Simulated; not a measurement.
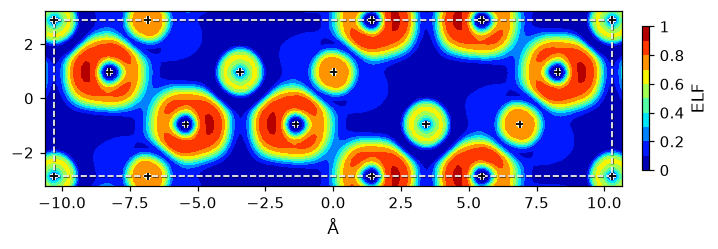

The electron localisation function on a plane through atoms (crosses mark nuclei in the plane).

Method: DFT PBEsol, scalar-relativistic, plane waves, PAW.

Candidates:
A. HfGeS, a = 3.58 Å, b = 3.58 Å, c = 7.90 Å, α = 90.00°, β = 90.00°, γ = 90.00°. Space group P4/nmm.
B. ZrBr, a = 3.36 Å, b = 3.36 Å, c = 26.48 Å, α = 90.00°, β = 90.00°, γ = 120.00°. Space group R-3m; computed pressure about 8 GPa in this cell.
C. NaVS2, a = 3.33 Å, b = 3.33 Å, c = 20.59 Å, α = 90.00°, β = 90.00°, γ = 120.00°. Space group R3m; computed without spin polarisation.

Q: Which candidate gave the map?

A: Candidate C: NaVS2 on the (110) plane of the conventional cell, which holds Na, V and S. V–S (2.38 Å): the ELF peaks at about 0.85 in the valence shell of S, 0.8 Å from its nucleus, and is about 0.45 at the midpoint. Na–S (2.79 Å): the ELF peaks at about 0.85 in the valence shell of S, 0.9 Å from its nucleus, and is about 0.45 at the midpoint.

Cost: 3 timed runs behind this (inputs of 4 to 6 atoms) needed 2.4 to 4.5 min of wall time each, on one thread of Arm Neoverse V1 or Arm Neoverse V2. The hosts were shared with other jobs. The program was a development build.
